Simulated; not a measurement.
# Ag2S: structure and electronic properties

This session takes Ag2S and sets out to find the equilibrium cell, see whether it has a gap, which orbitals make up the states near it and how charge is shared, compare with the cell as listed and fit an equation of state.

Program: an electronic-structure code. Level of theory: DFT PBE, scalar-relativistic, plane waves, PAW. These are calculated values, not measurements.

## Step 1: The system as given

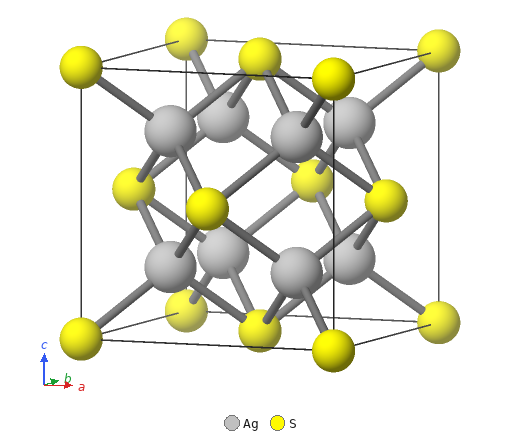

Start, viewed slightly off an axis; silver light grey, sulfur yellow. Atoms on the faces are drawn again on the opposite ones. The cell drawn here is the conventional one.

As a file:

```cif
data_structure
_symmetry_space_group_name_H-M 'Fm-3m'
_symmetry_Int_Tables_number 225
_cell_length_a 6.2480
_cell_length_b 6.2480
_cell_length_c 6.2480
_cell_angle_alpha 90.000
_cell_angle_beta 90.000
_cell_angle_gamma 90.000
_cell_volume 243.90
loop_
_atom_site_label
_atom_site_type_symbol
_atom_site_symmetry_multiplicity
_atom_site_Wyckoff_symbol
_atom_site_fract_x
_atom_site_fract_y
_atom_site_fract_z
_atom_site_occupancy
Ag1 Ag 8 c 0.25000 0.25000 0.75000 1
S1 S 4 a 0.00000 0.00000 0.00000 1
```

Source of the structure: the Materials Project (structure only).

## Step 2: Probe: one point at the start

File input.yaml:

```yaml
crystal:
  lattice:
    - [0.0, 3.123988, 3.123988]
    - [3.123988, 0.0, 3.123988]
    - [3.123988, 3.123988, 0.0]
  atoms:
    - { symbol: Ag, position: [0.75, 0.75, 0.75] }
    - { symbol: Ag, position: [0.25, 0.25, 0.25] }
    - { symbol: S, position: [0.0, 0.0, 0.0] }
basis:
  ecutwfc: 420
kpoints:
  mp_grid: { grid: [6, 6, 6] }
hamiltonian:
  xc: pbe
scf:
  occupations: { method: gaussian, width: 0.1 }
output:
  forces: true
  stress: true
  eigenvalues: true
```

The run is started by

```bash
$ dft run input.yaml --threads 1 --pin off --max-ram 2560MiB --backend cpu --events-out ev --progress --plain --runs-dir out
```

What it wrote, shortened:

```text
[...]
SCF converged after 6 iterations
Free energy (F): -16083.113543 eV
[...]
E sigma→0 (E₀):  -16083.113144 eV
Entropy (-TS):   -0.000798 eV (-0.266 meV/atom)
Fermi energy:    11.108067 eV
[...]
--- Forces (eV/Å), atoms counted from 1 ---
  atom   1  Ag    -0.00000000    -0.00000000    -0.00000000
  atom   2  Ag     0.00000000     0.00000000     0.00000000
  atom   3  S     -0.00000000    -0.00000000     0.00000000
[...]
--- Stress (GPa, compression-positive) ---
       -0.315174       0.000000       0.000000
        0.000000      -0.315174      -0.000000
        0.000000      -0.000000      -0.315174
  P = ⅓ Tr σ = -0.3152 GPa (-3.152 kbar)
--- Band table (eV; the first three rows and the last of 16) ---
  k-point 0: bands = ["-80.0196", "-80.0144", "-43.5426", "-43.5426", "-43.5426", "-43.5145", "-43.5145", "-43.5145", "-2.1013", "5.5573", "5.5573", "5.5573", "6.4779", "6.4779", "8.0342", "8.0342", "8.0342", "8.5733", "8.5733", "9.8727", "11.0746", "11.0746", "11.0746", "15.5359", [...]
[...]
```

Run time: 2 s. Hardware: 1 thread of Arm Neoverse V1, shared host; peak memory 0.3 GiB.

Read-out: pressure -0.3 GPa, largest force 0.00 eV/Å, gap on this mesh none (metal). By this gap the next run takes a mesh of 12×12×12.

## Step 3: The relaxation

input.yaml: that of step 2 with these lines changed.

```diff
@@ -12,3 +12,3 @@
 kpoints:
-  mp_grid: { grid: [6, 6, 6] }
+  mp_grid: { grid: [12, 12, 12] }
 hamiltonian:
@@ -21 +21,6 @@
   eigenvalues: true
+relax:
+  adjacent_minimum: "off"
+  f_tol: 0.005
+  max_steps: 80
+  cell: { stress_tol: 0.05 }
```

The run is started by

```bash
$ dft run input.yaml --threads 1 --pin off --max-ram 2560MiB --backend cpu --events-out ev --progress --plain --runs-dir out
```

What it wrote:

```text
Warning: RAYON_NUM_THREADS=1 ignored (pool sized by the plan → 1); use --threads N
Engine: dft, aarch64-unknown-linux-gnu
Pseudopotentials: kind: paw
Pseudopotential: Ag, paw, valence charge 19, recommended cutoff 420 eV (normal), Ag.paw
Pseudopotential: S, paw, valence charge 6, recommended cutoff 420 eV (normal), S.paw
Functional definition: PBE
  parameter kappa = 0.804
  parameter beta = 0.06672455060314922
  exchange = pbe_x(kappa = kappa, mu = beta*pi^2/3)
  correlation = pbe_c(beta = beta)
Crystal: 3 atoms, lattice volume = 60.976 Å³
Basis set: ecut = 420 eV, 1243 PW (Γ), exchange–correlation on 60×60×60 points (8 copies of the dense FFT grid, shifted against one another)
Bands: 27, of which v1, the nominal top of the filled ones, is band 22 counted from 1 (21 counted from 0)
Symmetry: 48 space group operations
Space group: Fm-3m (ITA 225), of the structure as read, at distance tolerance 3.9e-5 Å
k-points: 72 of 1728
Non-local potential: Ag, projectors of the file, l = 0: 3, l = 1: 2, l = 2: 2, l = 3: 1
Non-local potential: S, projectors of the file, l = 0: 2, l = 1: 2, l = 2: 2
PAW form: soft (Blöchl's): semilocal exchange-correlation on the pseudo side does not see the compensation charge
PAW one-centre angular grid: Ag, 590 points (default); XC on 64 Gauss nodes
PAW one-centre angular grid: S, 110 points (default); XC on 64 Gauss nodes
Initial density: superposition of atomic densities (neutral atoms: chi_scale 0, normalization atom), corrected by the library's trained network
Initial wavefunctions: pseudopotential atomic-orbital guess
Functional: x = pbe(κ = 0.804, μ = 0.2195149727645171), c = pbe(β = 0.06672455060314922)
SCF iter   1: F=—  HF=-16083.123350 eV  |F-HF|=—  |Δ(HF+E_count)|=         —  Δρ=2.11e-3  dr2=5.17e-3  ethr=1.77e-3  ⟨swp⟩=4.9  Hψ=7271  notcnv=0
preconditioner: auto → Kerker (q_TF=auto, 2.584 Å⁻¹)  [metal: Δε(μ)=0.082 eV  Ē_g=9.202 eV  σ=0.100 eV  W_gap=0.44  n_scr=14 (ndim 8)  ℏωp=25.2 eV  f_vac=0.069  D(μ)=0.14/eV (n_scr^D=0)]
SCF iter   2: F=—  HF=-16083.123066 eV  |F-HF|=—  |Δ(HF+E_count)|=   2.84e-4  Δρ=1.02e-3  dr2=1.04e-3  ethr=1.17e-5  ⟨swp⟩=2.1  Hψ=3356  notcnv=0
SCF iter   3: F=—  HF=-16083.122896 eV  |F-HF|=—  |Δ(HF+E_count)|=   1.70e-4  Δρ=2.84e-4  dr2=7.11e-5  ethr=2.37e-6  ⟨swp⟩=2.0  Hψ=2781  notcnv=0
SCF iter   4: F=—  HF=-16083.122846 eV  |F-HF|=—  |Δ(HF+E_count)|=   4.98e-5  Δρ=1.23e-4  dr2=7.16e-6  ethr=1.61e-7  ⟨swp⟩=2.0  Hψ=2751  notcnv=0
SCF iter   5: F=—  HF=-16083.122848 eV  |F-HF|=—  |Δ(HF+E_count)|=   1.75e-6  Δρ=2.73e-5  dr2=5.36e-7  ethr=1.63e-8  ⟨swp⟩=2.1  Hψ=2827  notcnv=0
SCF iter   6: F=-16083.122848 eV  HF=-16083.122848 eV  |F-HF|=4.08e-8  |Δ(HF+E_count)|=   1.79e-7  Δρ=8.63e-6  dr2=6.96e-8  ethr=2.27e-10  ⟨swp⟩=7.4  Hψ=8257  notcnv=0
SCF 1 converged in 6 iterations: F = -16083.122848 eV  dr2 = 6.96e-8
relax step   1: F+E_penalty+E_count = -16083.12284826 eV  Δ(F+E_penalty+E_count) = +0.000e0 eV  max|allowed force component| = 3.469e-18 eV/Å  Δτ_max = 0.0000 Å  P = -0.380 GPa  Ω = 60.976 Å³  (6 SCF iters, dr2 threshold 1.00e-7 eV, accepted)
Crystal: 3 atoms, lattice volume = 60.538 Å³
Initial density: handed on by an earlier stage of this run
Initial wavefunctions: those handed on with the density
iter 1 solved again at ethr=8.19e-8 eV; its pass at ethr=3.10e-3 eV (dr2=3.60e-5 eV) is discarded
SCF iter   1: F=—  HF=-16083.123470 eV  |F-HF|=—  |Δ(HF+E_count)|=         —  Δρ=3.83e-4  dr2=1.15e-4  ethr=8.19e-8  ⟨swp⟩=2.7  Hψ=8957  notcnv=0
eigensolver tolerance schedule calibrated: the retry pair's looser diagonalisation under-reported the residual by θ = 0.69 (0.15/decade); ethr = c·dr2/N_el runs at the constant in force after the calibration composes with the one it found (an armed cap, an earlier calibration), c = 4.5e-2
preconditioner: auto → Kerker (q_TF=auto, 2.587 Å⁻¹)  [metal: Δε(μ)=0.081 eV  Ē_g=9.221 eV  σ=0.100 eV  W_gap=0.43  n_scr=14 (ndim 8)  ℏωp=25.3 eV  f_vac=0.069  D(μ)=0.14/eV (n_scr^D=0)]
SCF iter   2: F=—  HF=-16083.123405 eV  |F-HF|=—  |Δ(HF+E_count)|=   6.52e-5  Δρ=1.22e-4  dr2=1.19e-5  ethr=8.19e-8  ⟨swp⟩=2.1  Hψ=3166  notcnv=0
SCF iter   3: F=—  HF=-16083.123403 eV  |F-HF|=—  |Δ(HF+E_count)|=   2.62e-6  Δρ=5.76e-5  dr2=1.68e-6  ethr=1.20e-8  ⟨swp⟩=2.0  Hψ=2797  notcnv=0
SCF iter   4: F=-16083.123403 eV  HF=-16083.123403 eV  |F-HF|=6.13e-8  |Δ(HF+E_count)|=   1.14e-7  Δρ=1.23e-5  dr2=6.33e-8  ethr=3.03e-10  ⟨swp⟩=5.1  Hψ=7819  notcnv=0
SCF 2 converged in 4 iterations: F = -16083.123403 eV  dr2 = 6.33e-8
relax step   2: F+E_penalty+E_count = -16083.12340287 eV  Δ(F+E_penalty+E_count) = -5.546e-4 eV  max|allowed force component| = 5.513e-17 eV/Å  Δτ_max = 0.0000 Å  P = +0.075 GPa  Ω = 60.538 Å³  energy of the carried Pulay correction = +1.328e-4 eV  (4 SCF iters, dr2 threshold 3.00e-7 eV, accepted)
Crystal: 3 atoms, lattice volume = 60.610 Å³
iter 1 solved again at ethr=2.48e-9 eV; its pass at ethr=3.10e-3 eV (dr2=1.09e-6 eV) is discarded
SCF iter   1: F=—  HF=-16083.123436 eV  |F-HF|=—  |Δ(HF+E_count)|=         —  Δρ=7.06e-5  dr2=3.56e-6  ethr=2.48e-9  ⟨swp⟩=2.7  Hψ=8938  notcnv=0
eigensolver tolerance schedule calibrated: the retry pair's looser diagonalisation under-reported the residual by θ = 0.69 (0.11/decade); ethr = c·dr2/N_el runs at the constant in force after the calibration composes with the one it found (an armed cap, an earlier calibration), c = 7.7e-2
preconditioner: auto → Kerker (q_TF=auto, 2.586 Å⁻¹)  [metal: Δε(μ)=0.082 eV  Ē_g=9.220 eV  σ=0.100 eV  W_gap=0.44  n_scr=14 (ndim 8)  ℏωp=25.2 eV  f_vac=0.069  D(μ)=0.14/eV (n_scr^D=0)]
SCF iter   2: F=—  HF=-16083.123398 eV  |F-HF|=—  |Δ(HF+E_count)|=   3.82e-5  Δρ=1.90e-5  dr2=2.96e-7  ethr=2.48e-9  ⟨swp⟩=2.0  Hψ=3212  notcnv=0
SCF iter   3: F=—  HF=-16083.123397 eV  |F-HF|=—  |Δ(HF+E_count)|=   8.62e-8  Δρ=8.13e-6  dr2=3.64e-8  ethr=5.20e-10  ⟨swp⟩=2.0  Hψ=2646  notcnv=0
SCF iter   4: F=-16083.123397 eV  HF=-16083.123397 eV  |F-HF|=1.85e-9  |Δ(HF+E_count)|=   5.01e-9  Δρ=2.03e-6  dr2=2.61e-9  ethr=2.48e-11  ⟨swp⟩=4.0  Hψ=6339  notcnv=0
SCF 3 converged in 4 iterations: F = -16083.123397 eV  dr2 = 2.61e-9
relax step   3: F+E_penalty+E_count = -16083.12339748 eV  Δ(F+E_penalty+E_count) = +5.385e-6 eV  max|allowed force component| = 3.431e-17 eV/Å  Δτ_max = 0.0000 Å  P = -0.001 GPa  Ω = 60.610 Å³  energy of the carried Pulay correction = +1.109e-4 eV  (4 SCF iters, dr2 threshold 1.41e-8 eV, accepted)
Initial wavefunctions: pseudopotential atomic-orbital guess (no wavefunctions were taken with the density)
iter 1 solved again at ethr=3.01e-8 eV; its pass at ethr=3.10e-3 eV (dr2=1.32e-5 eV) is discarded
SCF iter   1: F=—  HF=-16083.123316 eV  |F-HF|=—  |Δ(HF+E_count)|=         —  Δρ=1.45e-5  dr2=2.18e-8  ethr=3.01e-8  ⟨swp⟩=3.1  Hψ=12472  notcnv=0
preconditioner: auto → Kerker (q_TF=auto, 2.586 Å⁻¹)  [metal: Δε(μ)=0.082 eV  Ē_g=9.219 eV  σ=0.100 eV  W_gap=0.44  n_scr=14 (ndim 8)  ℏωp=25.2 eV  f_vac=0.069  D(μ)=0.14/eV (n_scr^D=0)]
SCF iter   2: F=—  HF=-16083.123285 eV  |F-HF|=—  |Δ(HF+E_count)|=   3.17e-5  Δρ=7.33e-6  dr2=7.26e-9  ethr=4.96e-11  ⟨swp⟩=2.0  Hψ=3530  notcnv=0
SCF iter   3: F=—  HF=-16083.123285 eV  |F-HF|=—  |Δ(HF+E_count)|=   7.33e-9  Δρ=2.63e-6  dr2=1.25e-9  ethr=1.65e-11  ⟨swp⟩=2.1  Hψ=2882  notcnv=0
SCF iter   4: F=—  HF=-16083.123285 eV  |F-HF|=—  |Δ(HF+E_count)|=   1.49e-9  Δρ=4.05e-7  dr2=2.31e-10  ethr=2.85e-12  ⟨swp⟩=2.1  Hψ=2762  notcnv=0
SCF iter   5: F=-16083.123285 eV  HF=-16083.123285 eV  |F-HF|=2.91e-11  |Δ(HF+E_count)|=  3.07e-10  Δρ=1.76e-7  dr2=2.78e-11  ethr=1.00e-12  ⟨swp⟩=4.3  Hψ=9112  notcnv=0
SCF 4 converged in 5 iterations: F = -16083.123285 eV  dr2 = 2.78e-11
relax step   4: F+E_penalty+E_count = -16083.12328452 eV  Δ(F+E_penalty+E_count) = +1.130e-4 eV  max|allowed force component| = 3.392e-17 eV/Å  Δτ_max = 0.0000 Å  P = -0.000 GPa  Ω = 60.610 Å³  stress off target by 2.47e-5 GPa  SCF on the basis re-selected at this cell (its energy is not comparable with the rows above)  (5 SCF iters)
basis re-selected at this cell: Δ(F+E_penalty+E_count) = +1.130e-4 eV, ΔP = +0.001 GPa vs the last step (what re-selecting the basis moved, of the pressure what is left beyond the Pulay correction that the steps carried, after the strain that the cell walked since its last selection, with what the two solves' SCF thresholds leave and, on support functions, any second-order correction that the steps lacked; it is no measure of the basis error at this ecutwfc). This SCF's stress stands 2.47e-5 GPa from its target on what of the cell is left free (relax.cell.stress_tol is 5.00e-2 GPa) and its largest allowed force component is 3.39e-17 eV/Å (relax.f_tol is 5.00e-3 eV/Å): within both
SCF converged after 5 iterations
Free energy (F): -16083.123285 eV
Harris-Foulkes:  -16083.123285 eV  (|F-HF|=2.91e-11)
Internal energy: -16083.122597 eV  (E = F + TS)
E sigma→0 (E₀):  -16083.122941 eV
Entropy (-TS):   -0.000687 eV (-0.229 meV/atom)
Fermi energy:    11.218339 eV
--- Per-component energies (eV) ---
  E_band       = -645.264128
  E_kinetic    = 1161.182349
  E_local      = -5830.531095  (includes V_loc(G=0)·N_el)
  E_nonlocal   = 192.814370
  E_hartree    = 2609.369453
  E_xc         = -464.458311
  E_vxc        = -554.011993  (∫ρ·V_xc dr)
  E_paw        = -8407.975437  (= ΣΔE_a)
  E_vpaw       = -833.457348  (= ΣTr[D̂ρ^β])
  E_aug_tail   = 0.000631  (compensation charges beyond the density's cutoff)
  E_ewald      = -5343.524557
  E_smearing   = -0.000687  (= −TS)
  E_closure    = -0.000000  (closes the sum)
  Σ components = -16083.123285   (vs F -16083.123285, Δ=0.00e0)
--- Forces (eV/Å), atoms counted from 1 ---
  atom   1  Ag     0.00000000     0.00000000     0.00000000
  atom   2  Ag    -0.00000000    -0.00000000    -0.00000000
  atom   3  S     -0.00000000     0.00000000     0.00000000
  max |Σ_I F_I| component: 6.94e-18 eV/Å
--- Stress (GPa, compression-positive) ---
       -0.000025      -0.000000      -0.000000
       -0.000000      -0.000025      -0.000000
       -0.000000      -0.000000      -0.000025
  P = ⅓ Tr σ = -0.0000 GPa (-0.000 kbar)
--- Band table (eV; the first three rows and the last of 72) ---
  k-point 0: bands = ["-79.9359", "-79.9305", "-43.4588", "-43.4588", "-43.4588", "-43.4300", "-43.4300", "-43.4300", "-2.0419", "5.6190", "5.6190", "5.6190", "6.5507", "6.5507", "8.1239", "8.1239", "8.1239", "8.6698", "8.6698", "9.9755", "11.1781", "11.1781", "11.1781", "15.6336", "15.6336", "15.6336", "19.5552"]
  k-point 1: bands = ["-79.9358", "-79.9306", "-43.4583", "-43.4583", "-43.4583", "-43.4305", "-43.4304", "-43.4304", "-2.0182", "5.6091", "5.6434", "5.6434", "6.5804", "6.5804", "8.0850", "8.1000", "8.1000", "8.6185", "8.6185", "9.8883", "11.1300", "11.1300", "11.2601", "15.3880", "15.7716", "15.7716", "19.9745"]
  k-point 2: bands = ["-79.9356", "-79.9308", "-43.4569", "-43.4569", "-43.4569", "-43.4320", "-43.4319", "-43.4319", "-1.9528", "5.5963", "5.7135", "5.7135", "6.6684", "6.6684", "7.9784", "8.0281", "8.0281", "8.4738", "8.4738", "9.6116", "11.0157", "11.0157", "11.4662", "15.0255", "16.1190", "16.1190", "20.2523"]
  k-point 71: bands = ["-79.9332", "-79.9332", "-43.4635", "-43.4633", "-43.4446", "-43.4446", "-43.4260", "-43.4259", "-1.5588", "5.8687", "5.8687", "6.5047", "7.0659", "7.0659", "7.6781", "7.6781", "7.8550", "7.9113", "7.9802", "8.0790", "9.2017", "9.2017", "15.5983", "15.5983", "15.6503", "15.9035", "20.3783"]
--- Relaxed structure (3 steps of the walk, 3 accepted, 1 SCFs on fresh bases) ---
  F+E_penalty+E_count = -16083.12328452 eV   max|allowed force component| = 3.392e-17 eV/Å   (the final SCF, on the basis selected at the relaxed cell)
  cell:  # Å, volume = 60.6100 Å³
    - [-5.573063160979552e-35, 3.1177274642257977, 3.1177274642257977]
    - [3.1177274642257977, 3.025377144531757e-35, 3.1177274642257977]
    - [3.1177274642257977, 3.1177274642257977, 8.598440305511306e-35]
  atoms:
    - { symbol: Ag, position: [0.7499999999999999, 0.7499999999999999, 0.7499999999999999] }
    - { symbol: Ag, position: [0.24999999999999997, 0.24999999999999997, 0.24999999999999997] }
    - { symbol: S, position: [6.962351514713953e-35, -9.509683813717674e-35, -1.4027720144461152e-35] }
```

Wall time 25 s (1 thread of Arm Neoverse V1, shared host); peak memory 0.38 GiB.

The steps of the relaxation:

| step | energy from step 1 (eV/cell) | largest force component (eV/Å) | pressure (GPa) | volume (Å³) |
| --- | --- | --- | --- | --- |
| 1 | 0.0000 | 0.0000 | -0.38 | 60.98 |
| 2 | -0.0006 | 0.0000 | 0.08 | 60.54 |
| 3 | -0.0005 | 0.0000 | 0.00 | 60.61 |
| 4 | -0.0004 | 0.0000 | 0.00 | 60.61 |

Step 1 is the start. Step 4 repeats the geometry before it on a plane-wave basis chosen anew for that cell, so its energy need not be comparable with the rows above.

Lengths and angles in the start's conventional setting:

|  | before | after | change |
| --- | --- | --- | --- |
| a (Å) | 6.248 | 6.235 | -0.2 % |
| b (Å) | 6.248 | 6.235 | -0.2 % |
| c (Å) | 6.248 | 6.235 | -0.2 % |
| volume (Å³/atom) | 20.33 | 20.20 | -0.6 % |
| shortest distance (Å) | 2.705 | 2.700 | -0.2 % |
| space group (0.01 Å) | Fm-3m | Fm-3m | same |

Forces and stress were held to the start's 48 operations: a distortion of lower symmetry was not tested.

[end of part 1 of 4]
